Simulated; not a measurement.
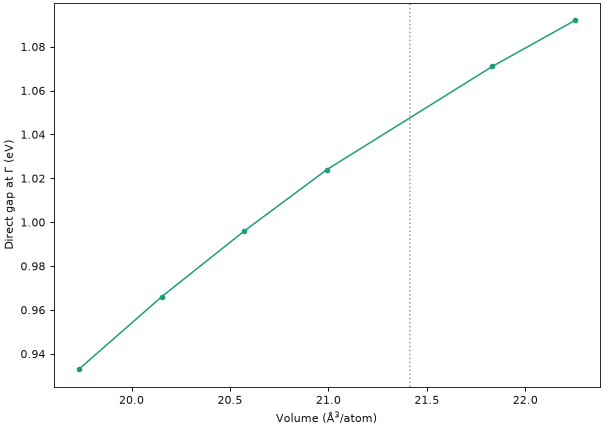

Direct gap at Γ. One run is left out (dotted line).

System: HfS3, space group P2_1/m, 8 atoms in the cell. The cell is scaled at fixed shape and fractional positions. At 20.99 Å³/atom, a = 5.13 Å, b = 3.60 Å, c = 9.17 Å, α = 90.00°, β = 97.56°, γ = 90.00°. Level of theory: LDA, built-in PAW, no spin polarisation, no spin-orbit coupling, 5×7×3 k mesh, 420 eV cutoff.

| volume | Γ (eV) |
| --- | --- |
| 19.73 Å³/atom | 0.93 |
| 20.15 Å³/atom | 0.97 |
| 20.57 Å³/atom | 1.00 |
| 20.99 Å³/atom | 1.02 |
| 21.83 Å³/atom | 1.07 |
| 22.25 Å³/atom | 1.09 |

Q: Fill in the row for 21.41 Å³/atom.

A: A fit through the other points against the logarithm of the volume gives 1.05 eV at Γ (a straight line). The run itself gives 1.05 eV, within 0.01 eV of the estimate.

The smallest gap over all k points computed is 0.81, 0.86, 0.90, 0.94, 0.98, 1.01 and 1.04 eV in turn; it lies up to 0.12 eV under the lowest value plotted. Spin-orbit coupling is left out, which matters for Hf. The PAW data sets were made with another functional. LDA, GGA and most meta-GGA functionals understate gaps. The cell is a database's computed one. 19.73 Å³/atom: forces of over 1 eV/Å show positions far from the minimum, so gaps and moduli don't describe the material at rest. A mesh with an odd division misses points of the zone boundary, where a smaller gap can lie.

Time and hardware: 7 timed runs behind this (LDA single point; inputs of 8 atoms) took 4.9 to 7.8 s of wall time each (median 5.7 s), on 4 threads of Arm Neoverse V1. Launch command: `dft run input.yaml --threads 4 --pin off --max-ram 11264MiB --backend cpu --events-out ev --progress --plain --runs-dir out`. The hosts were shared with other jobs. The program was a development build.
